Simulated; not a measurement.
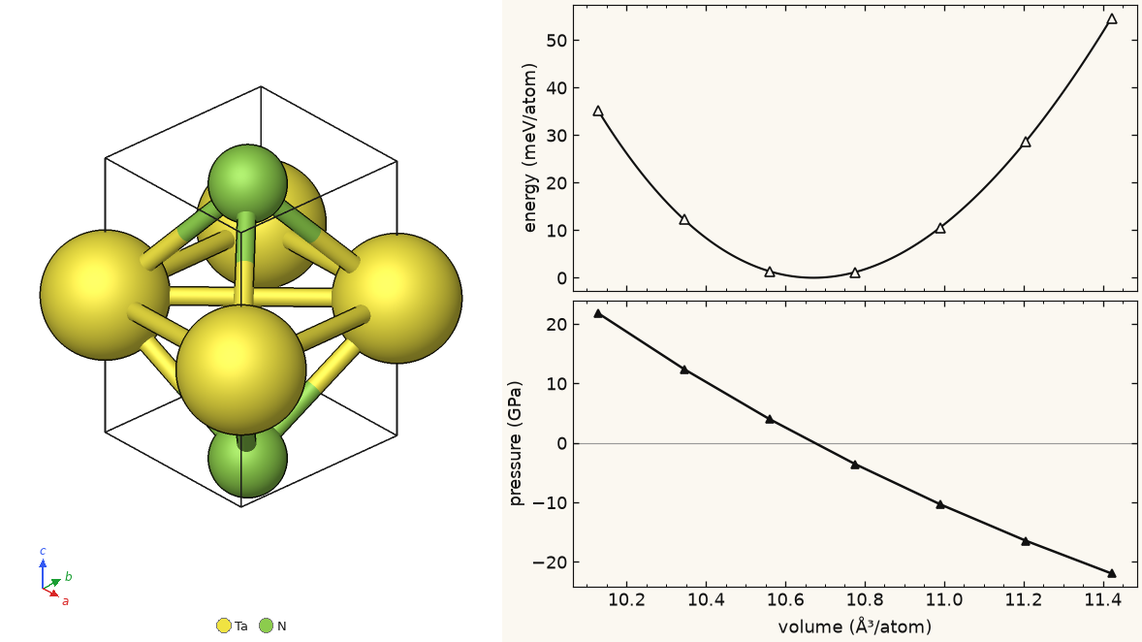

Plotted: energy and pressure against volume for TaN, space group P-6m2 (No. 187). The conventional cell is drawn beside the plot.

The given structure:
```xyz
2
Lattice="2.9380 0.0000 0.0000 -1.4690 2.5444 0.0000 0.0000 0.0000 2.8830" Properties=species:S:1:pos:R:3 pbc="T T T"
Ta    0.0000    0.0000    1.4415
N     1.4690    0.8481    0.0000
```

Calculation: plane-wave DFT, no spin polarisation; energies at scaled volumes of the given cell, shape and fractions fixed, counted from the fit's minimum, third-order Birch-Murnaghan fit. Level: HSE06.

k mesh 6×6×6; occupations Fermi–Dirac; smearing width 0.05 eV; potentials built-in PAW; wave cutoff 420 eV; density cutoff 1680 eV.

Question: How stiff is the solid, and where is its volume at rest?

Answer: A third-order Birch–Murnaghan fit gives V0 = 10.67 Å³/atom, B0 = 373 GPa and B′ = 4.2.

Question: How does the pressure vary with volume?

Answer: It falls from 21.75 GPa at volume 10.13 Å³/atom to −21.95 GPa at 11.42 Å³/atom, and changes sign near 10.67 Å³/atom.

Keep in mind: the atomic fractions, and in a volume scan the shape, are frozen while scaling, which makes layered, chain and framework solids too stiff.

A run of the HSE06 equation of state behind this (2 atoms in its input) needed 60 s of wall time on 2 threads of AMD EPYC 7R13 (Zen 3). The host was shared, so the time is rough. The program was a development build.
